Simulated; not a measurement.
## PtSe$_{2}$: a failed or faulty run and its cure

System: PtSe$_{2}$ (C2/m, 3 atoms in the cell).
Method of run A: DFT, PBEsol, plane waves, PAW, Ueff = 4 eV on Pt f.

The structure derives from an entry of the Crystallography Open Database. Text and figures count atoms from 1; the logs count them from 0 in places.

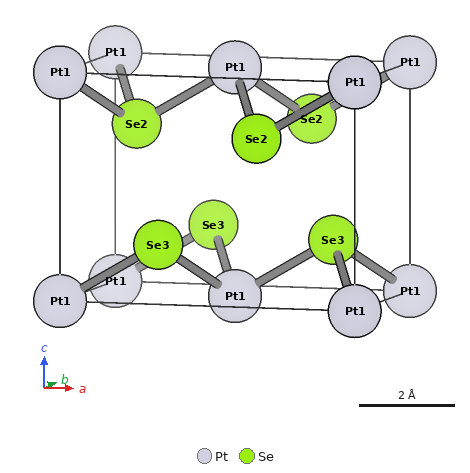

The input geometry (ball-and-stick view of the cell 2 times as large as that of the calculation, set on its symmetry axes, seen slightly off an axis; atoms are numbered from 1 in the order of the input). Near neighbours in the crystal (not all of them lie inside the picture): Pt has 6 Se at 2.51 to 2.60 Å; Se has 3 Pt at 2.51 to 2.60 Å.

Input, run A:
```yaml
crystal:
  lattice:
    - [3.9863684015, 0.0, 0.0]
    - [-1.9931842007, 3.2568833062, 0.0]
    - [0.0, 0.0, 4.8633103101]
  atoms:
    - { symbol: Pt, position: [0.0, 0.0, 0.0] }
    - { symbol: Se, position: [0.3333333333, 0.6666666667, 0.2606754608] }
    - { symbol: Se, position: [0.6666666667, 0.3333333333, 0.7393245392] }
basis:
  ecutwfc: 420
kpoints:
  mp_grid: { grid: [12, 12, 10] }
hamiltonian:
  xc: pbesol
  hubbard: { sites: [{ species: Pt, l: f, u_eff: 4.0 }] }
scf:
  occupations: { method: gaussian, width: 0.15 }
  max_iter: 75
output:
  forces: true
  eigenvalues: true
  stress: true
```

Command:
```bash
dft run input.yaml --threads 1 --pin off --max-ram 2560MiB --backend cpu --events-out ev --progress --plain --runs-dir out
```

Hardware: 1 thread of Arm Neoverse V2, 112 GiB of memory available, shared host.

Output (run A):
```
Error: inconsistent input (hamiltonian.hubbard.sites[].l, hamiltonian.hubbard.sites[].shell): hamiltonian.hubbard: the Pt pseudopotential carries no l=3 pseudo-atomic shell — pick an l its table provides
```

> What should be changed in this input?

The input was spoiled on purpose: a U on a shell that isn't there (`hamiltonian.hubbard`). The program refused the input: “inconsistent input (hamiltonian.hubbard.sites[].l, hamiltonian.hubbard.sites[].shell): hamiltonian.hubbard: the Pt pseudopotential carries no l=3 pseudo-atomic shell — pick an l its table provides”

A run of the same system that converges differs from this input as follows (lines with − go, lines with + come):
```diff
-  hubbard: { sites: [{ species: Pt, l: f, u_eff: 4.0 }] }
-  max_iter: 75
```

Output, shortened to warnings, some set-up lines, iterations and results (run B):
```
Basis set: ecut = 420 eV, 1245 PW (Γ), exchange–correlation on 54×54×72 points (8 copies of the dense FFT grid, shifted against one another)
Symmetry: 4 space group operations
k-points: 398 of 1440
Initial density: superposition of atomic densities (neutral atoms: chi_scale 0, normalization atom), corrected by the library's trained network
[...]
SCF iter   1: F=—  HF=-23233.327635 eV  |F-HF|=—  |Δ(HF+E_count)|=         —  Δρ=3.63e-3  dr2=9.28e-3  ethr=1.77e-3  ⟨swp⟩=5.1  Hψ=44649  notcnv=0
SCF iter   2: F=—  HF=-23233.328952 eV  |F-HF|=—  |Δ(HF+E_count)|=   1.32e-3  Δρ=2.65e-3  dr2=4.98e-3  ethr=1.86e-5  ⟨swp⟩=2.0  Hψ=24693  notcnv=0
SCF iter   3: F=—  HF=-23233.326917 eV  |F-HF|=—  |Δ(HF+E_count)|=   2.03e-3  Δρ=3.23e-4  dr2=6.33e-5  ethr=9.96e-6  ⟨swp⟩=2.0  Hψ=21300  notcnv=0
SCF iter   4: F=—  HF=-23233.326914 eV  |F-HF|=—  |Δ(HF+E_count)|=   2.91e-6  Δρ=9.23e-5  dr2=1.22e-5  ethr=1.27e-7  ⟨swp⟩=2.0  Hψ=18262  notcnv=0
SCF iter   5: F=—  HF=-23233.326912 eV  |F-HF|=—  |Δ(HF+E_count)|=   2.04e-6  Δρ=2.28e-5  dr2=2.90e-7  ethr=2.43e-8  ⟨swp⟩=2.0  Hψ=15316  notcnv=0
SCF iter   6: F=-23233.326913 eV  HF=-23233.326913 eV  |F-HF|=6.85e-9  |Δ(HF+E_count)|=   1.38e-7  Δρ=4.26e-6  dr2=7.22e-9  ethr=2.00e-10  ⟨swp⟩=6.1  Hψ=49302  notcnv=0
SCF 1 converged in 6 iterations: F = -23233.326913 eV  dr2 = 7.22e-9
SCF converged after 6 iterations
Free energy (F): -23233.326913 eV
Harris-Foulkes:  -23233.326913 eV  (|F-HF|=6.85e-9)
Internal energy: -23233.317519 eV  (E = F + TS)
E sigma→0 (E₀):  -23233.322216 eV
Entropy (-TS):   -0.009394 eV (-3.131 meV/atom)
Fermi energy:    12.221930 eV
--- Per-component energies (eV) ---
  E_band       = -995.712669
  E_kinetic    = 870.207807
  E_local      = -6704.197316  (includes V_loc(G=0)·N_el)
  E_nonlocal   = -980.081923
  E_hartree    = 3087.022249
  E_xc         = -465.237008
  E_vxc        = -496.336673  (∫ρ·V_xc dr)
  E_paw        = -13053.932338  (= ΣΔE_a)
  E_vpaw       = 140.651116  (= ΣTr[D̂ρ^β])
  E_aug_tail   = -0.001022  (compensation charges beyond the density's cutoff)
  E_ewald      = -5989.401851
  E_core_change = 2.303882  (= ΣΔE_core)
  E_smearing   = -0.009394  (= −TS)
  E_closure    = -0.000000  (closes the sum)
  Σ components = -23233.326913   (vs F -23233.326913, Δ=0.00e0)
--- Forces (eV/Å), atoms counted from 1 ---
  atom   1  Pt     0.00000000     0.00000000     0.00000000
  atom   2  Se     0.00000000     0.14698318    -0.48802838
  atom   3  Se    -0.00000000    -0.14698318     0.48802838
  max |Σ_I F_I| component: 0.00e0 eV/Å
--- Stress (GPa, compression-positive) ---
      -12.214183       0.000000       0.000000
        0.000000      -4.736596       1.809965
        0.000000       1.809963      -4.311453
  P = ⅓ Tr σ = -7.0874 GPa (-70.874 kbar)
```

The two runs side by side:

| quantity | run A | run B |
| --- | --- | --- |
| outcome | refused | converged |
| free energy per atom (eV) | – | −7744.4423 |
| gap on the mesh (eV) | – | 0.00 |
| pressure (GPa) | – | −7.09 |
| volume per atom (Å³) | – | 21.05 |
| largest force (eV/Å) | – | 0.510 |
| SCF iterations | – | 6 |
| irreducible k-points | – | 398 |
| plane waves at Γ | – | 1245 |

Notes on run B: Spin–orbit coupling is left out, which matters for Pt.
